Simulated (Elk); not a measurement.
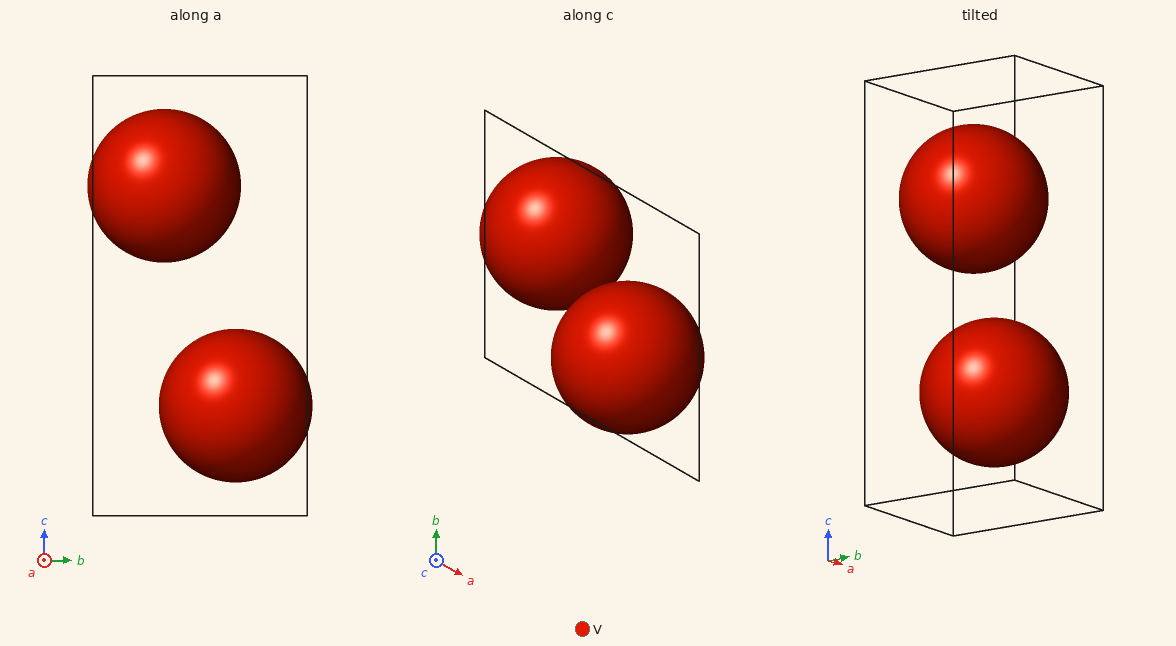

Structure drawing (spheres-only), viewed along the a axis, along the c axis and slightly off an axis. Thin lines show the conventional unit cell, with boundary atoms drawn in all their periodic places.

Give the number of atoms in the outlined cell.

Answer. 2 (vanadium), counting shared atoms by their share.

What are the crystal system and the lattice centring?

Answer. Primitive hexagonal.

Space group?

Answer. P6_3/mmc (No. 194), with V on 2c.

To which structure type does it belong?

Answer. Hexagonal close-packed (Mg type).

Origin of the cell: a structure listed in the Materials Project. The cell was then strained or its atoms displaced on purpose. It was the input of a calculation with Elk.

The Elk run behind this (2 atoms in its input) needed 19 s on one thread of Intel Xeon 6975P-C (Granite Rapids). Command: `OMP_NUM_THREADS=1 elk`. The host was shared with other jobs.
